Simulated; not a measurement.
A series of calculations on GaAs

## 1. Vibrations

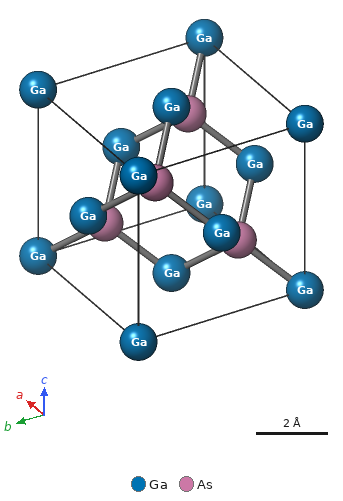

Normal modes of solid GaAs relaxed at 6 GPa, space group F-43m (No. 216), at the zone centre. The picture is a ball-and-stick view of the conventional cell (4 times the calculation's cell), seen from a free direction. Lengths and directions refer to the drawn axes.

All numbers below come from an electronic-structure code, DFT PBEsol, scalar-relativistic, plane waves, PAW. (plane-wave cutoff 420 eV; k-point mesh 12 × 12 × 12; occupations fixed; target pressure 6 GPa; no spin polarisation)

Frequencies are those without the non-analytic (LO–TO) term.

> List the optical modes.

The calculation's cell holds 2 atoms, so there are 3 optical modes, in 1 level. The optical modes span T₂. No level is unstable.

```json
{"level": "1", "symmetry": "T₂", "frequency (cm⁻¹)": "287", "activity": "infrared- and Raman-active"}
```

The displacement patterns (one member of each degenerate set):

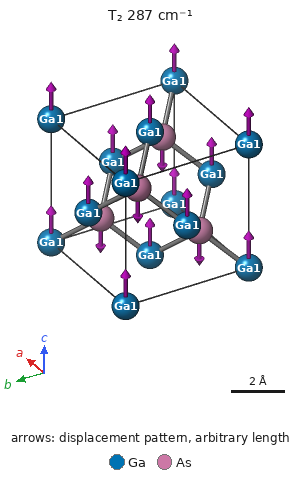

## 2. Softest mode

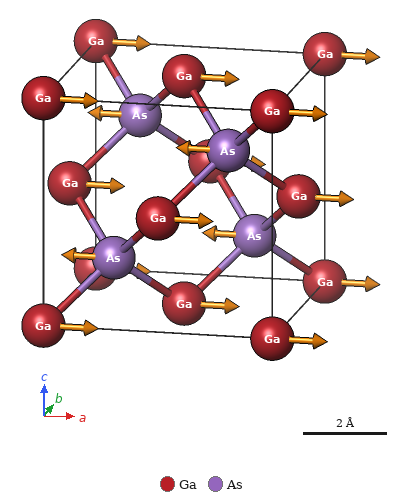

The lowest optical mode of a crystal of GaAs relaxed at 2 GPa, space group F-43m (No. 216), at the zone centre. Displacements are drawn as orange arrows; their common scale and sign are arbitrary. The picture is a ball-and-stick view of the conventional cell (4 times the calculation's cell), seen slightly off an axis. Lengths and directions refer to the drawn axes.

Computed with DFT PBE, scalar-relativistic, plane waves, PAW.

Input file:
```yaml
crystal:
  lattice:
    - [0.0, 2.8434520953, 2.8434520953]
    - [2.8434520953, 0.0, 2.8434520953]
    - [2.8434520953, 2.8434520953, 0.0]
  atoms:
    - { symbol: Ga, position: [0.0, 0.0, 0.0] }
    - { symbol: As, position: [0.75, 0.75, 0.75] }
basis:
  ecutwfc: 420
kpoints:
  mp_grid: { grid: [12, 12, 12] }
hamiltonian:
  xc: pbe
scf:
  occupations: { method: fixed }
output:
  eigenvalues: true
phonons:
  method: dfpt
  dielectric: true
  rigid_motions: translations
  eigenvectors: true
```

Command:
```bash
dft run input.yaml --threads 1 --pin off --max-ram 3072MiB --backend cpu --events-out ev --progress --plain --runs-dir out
```

Frequencies are those without the non-analytic (LO–TO) term.

### Is this crystal at a minimum with respect to the drawn distortion?

Yes: this softest mode has a real frequency, and so have all others here. That speaks for this wave vector alone: the rest of the zone isn't judged here. This is the T₂ mode (triply degenerate; one member of the set is drawn) at 261 cm⁻¹, the only optical level, infrared- and Raman-active by symmetry. The Ga sublattice moves against the As sublattice, along a; the kinetic energy is shared as Ga 52 %, As 48 %. Its infrared intensity is 8.9 (D/Å)²/amu for the set. The value is the transverse one; the longitudinal partner lies at 279 cm⁻¹.

## 3. Softest mode

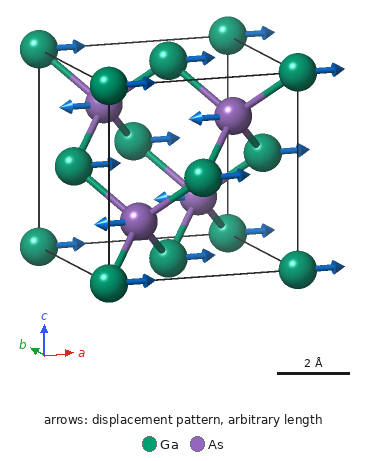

The lowest optical mode of crystalline GaAs relaxed at 1 GPa, space group F-43m (No. 216), at the zone centre. Displacements are drawn as blue arrows; their common scale and sign are arbitrary. A ball-and-stick model of the conventional cell (4 times the calculation's cell), seen slightly off an axis. Lengths and directions refer to the drawn axes.

These are results of DFT PBEsol, scalar-relativistic, plane waves, PAW, not measurements.

Input
```yaml
crystal:
  lattice:
    - [0.0, 2.8164569847, 2.8164569847]
    - [2.8164569847, 0.0, 2.8164569847]
    - [2.8164569847, 2.8164569847, 0.0]
  atoms:
    - { symbol: Ga, position: [0.0, 0.0, 0.0] }
    - { symbol: As, position: [0.75, 0.75, 0.75] }
basis:
  ecutwfc: 420
kpoints:
  mp_grid: { grid: [12, 12, 12] }
hamiltonian:
  xc: pbesol
scf:
  occupations: { method: fixed }
output:
  eigenvalues: true
phonons:
  method: dfpt
  dielectric: true
  rigid_motions: translations
  eigenvectors: true
```

Launched with:
```bash
dft run input.yaml --threads 1 --pin off --max-ram 3072MiB --backend cpu --events-out ev --progress --plain --runs-dir out
```

Frequencies are those without the non-analytic (LO–TO) term.

Q: Is this crystal at a minimum with respect to the drawn distortion?

A: Yes: this softest mode has a real frequency, and so have all others here. That speaks for this wave vector alone: the rest of the zone isn't judged here. This is the T₂ mode (triply degenerate; one member of the set is drawn) at 267 cm⁻¹, the only optical level, infrared- and Raman-active by symmetry. The Ga sublattice moves against the As sublattice, along a; the kinetic energy is shared as Ga 52 %, As 48 %. Its infrared intensity is 8.4 (D/Å)²/amu for the set. The value is the transverse one; the longitudinal partner lies at 284 cm⁻¹.

Wall times: PBE phonon run, 3.6 min; PBEsol phonon run (2 runs), 3.4 to 4.2 min each. They ran on one thread of Arm Neoverse V1 or Arm Neoverse V2. The times give a sense of scale, and aren't a controlled comparison. The hosts were shared, and the program was a development build.
